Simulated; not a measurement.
System: NaRhO₂, space group R-3m (No. 166).

The given structure:
```yaml
crystal:
  lattice:
    - [1.56024, 0.90081, 5.07464]
    - [-1.56024, 0.90081, 5.07464]
    - [0.00000, -1.80161, 5.07464]
  atoms:
    - { symbol: Na, position: [0.00000, 0.00000, 0.00000] }
    - { symbol: Rh, position: [0.50000, 0.50000, 0.50000] }
    - { symbol: O, position: [0.76780, 0.76780, 0.76780] }
    - { symbol: O, position: [0.23220, 0.23220, 0.23220] }
```

Method: perturbation theory at the zone centre of a relaxed insulator, optical modes (intensities summed over a level), dielectric tensors and Born charges, a negative frequency is imaginary, spin-unpolarised plane waves. Level: PBEsol.

- periodic directions: 3
- potentials: PAW
- wave cutoff: 420 eV
- k mesh: 8×8×8

Predict the infrared spectrum of the zone-centre phonons.

The strongest infrared line is at 513.6 cm⁻¹, followed by 485.4 (11 % of it) and 253.3 (9 % of it).

| frequency (cm⁻¹) | degeneracy | infrared ((debye/Å)²/amu) |
| --- | --- | --- |
| 173.2 | 2 | 1.19 |
| 253.3 | 1 | 2.73 |
| 473.8 | 2 | 0 |
| 485.4 | 1 | 3.45 |
| 497.0 | 1 | 0 |
| 513.6 | 2 | 31.4 |

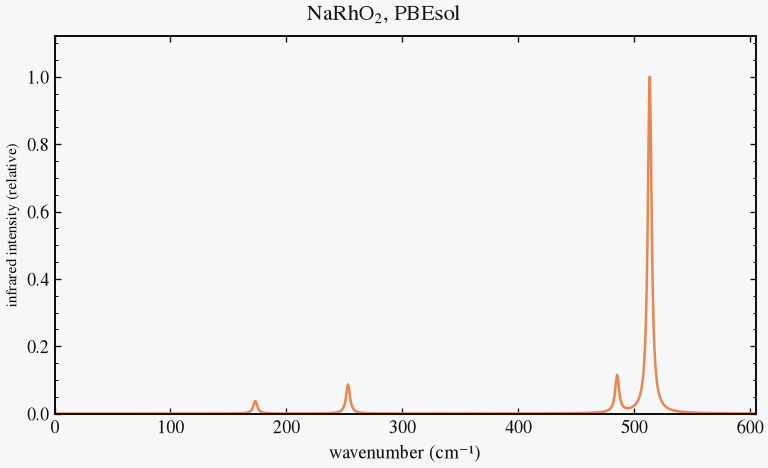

Lines are broadened by Lorentzians of 4 cm⁻¹ full width; the spectrum is scaled to its strongest line. These are zero-field (TO) frequencies; inactive modes don't show.

Run time: the PBEsol phonon run behind this took 2.3 min (wall time) on 2 threads of Arm Neoverse V1, with a peak memory of 0.89 GiB. The command was `dft run input.yaml --threads 2 --pin off --max-ram 2211MiB --backend cpu --events-out ev --progress --plain --runs-dir out`. The host was shared, and the program was a development build.
